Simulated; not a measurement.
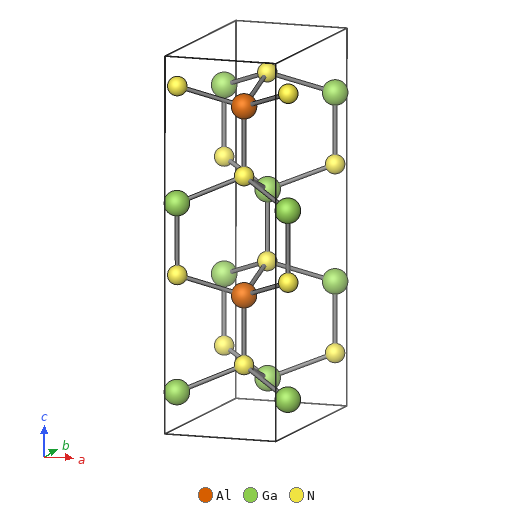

System: AlGa₃N₄, space group Pm (No. 6). The picture shows the cell.

The given structure:
```yaml
crystal:
  lattice:
    - [0.00000, -3.16498, 0.00000]
    - [0.00359, 0.00000, -5.47849]
    - [10.28470, 0.00000, 0.00024]
  atoms:
    - { symbol: Al, position: [0.50000, 0.33264, 0.84565] }
    - { symbol: Al, position: [0.50000, 0.33264, 0.34565] }
    - { symbol: Ga, position: [0.50000, 0.66508, 0.09491] }
    - { symbol: Ga, position: [0.50000, 0.66508, 0.59491] }
    - { symbol: Ga, position: [0.00000, 0.16844, 0.09486] }
    - { symbol: Ga, position: [0.00000, 0.16844, 0.59486] }
    - { symbol: Ga, position: [0.00000, 0.83382, 0.34528] }
    - { symbol: Ga, position: [0.00000, 0.83382, 0.84528] }
    - { symbol: N, position: [0.50000, 0.65990, 0.90518] }
    - { symbol: N, position: [0.50000, 0.65990, 0.40518] }
    - { symbol: N, position: [0.00000, 0.17362, 0.90417] }
    - { symbol: N, position: [0.00000, 0.17362, 0.40417] }
    - { symbol: N, position: [0.00000, 0.83378, 0.15557] }
    - { symbol: N, position: [0.00000, 0.83378, 0.65557] }
    - { symbol: N, position: [0.50000, 0.33270, 0.16097] }
    - { symbol: N, position: [0.50000, 0.33270, 0.66097] }
```

Computed with an electronic-structure code: rigid slide of a crystal across a plane by tilting cell vector c, one fault a cell, unrelaxed, by plane-wave density functional theory with PAW datasets, free energies less that of the undisturbed cell; scalar-relativistic. Level: PBEsol, no spin polarisation.

| setting | value |
| --- | --- |
| wave cutoff | 420 eV |
| k mesh | 8×5×3 |
| occupations | Gaussian |
| smearing width | 0.05 eV |
| k shift | (0, 0, 0) (mesh steps) |
| start | relaxed |
| height of the cut | 0 (fraction of cell vector c) |
| slip vector | (1, 0) (multiples of cell vectors a and b) |

The points at slip 0.6, 0.7, 0.8 and 0.9 follow from computed ones by symmetry.

Describe the result: the fault energy against slip. The slip takes the values 0.0, 0.1, 0.2, 0.3, 0.4, 0.5, 0.6, 0.7, 0.8, 0.9.

The highest fault energy among the points, a lower bound to the barrier to rigid slip along this vector, is 2410 mJ/m² at slip 0.5; no local minimum, hence no metastable fault, shows among the points. The spacing at cut is 1.95 Å.

| slip (fraction of the slip vector) | fault energy (mJ/m²) |
| --- | --- |
| 0.0 | 0.0 |
| 0.1 | 166.7 |
| 0.2 | 662.9 |
| 0.3 | 1400.8 |
| 0.4 | 2111.1 |
| 0.5 | 2414.5 |
| 0.6 | 2111.1 |
| 0.7 | 1400.8 |
| 0.8 | 662.9 |
| 0.9 | 166.7 |

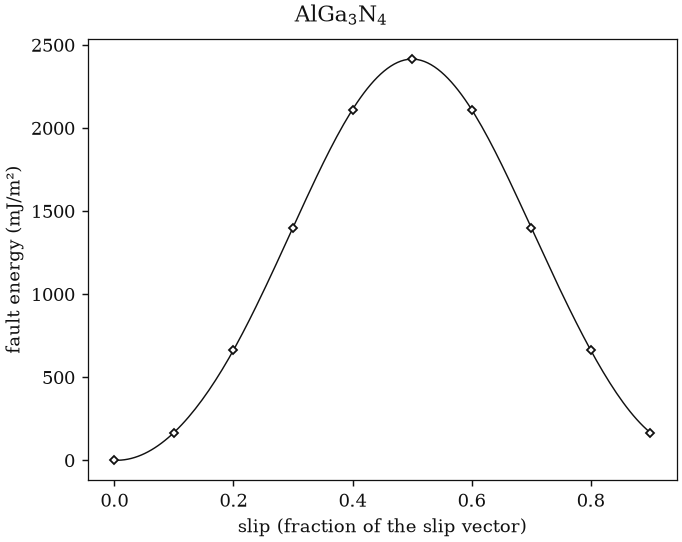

Keep in mind: odd k mesh can miss points on the zone edge.

Timing: 6 of the runs behind this (PBEsol single point; inputs of 16 atoms) took 28 to 76 s of wall time each (median 52 s), on 2 threads of Arm Neoverse V2. Launch command: `dft run input.yaml --threads 2 --pin off --max-ram 5120MiB --backend cpu --events-out ev --progress --plain --runs-dir out`. The hosts were shared, and the program was a development build.
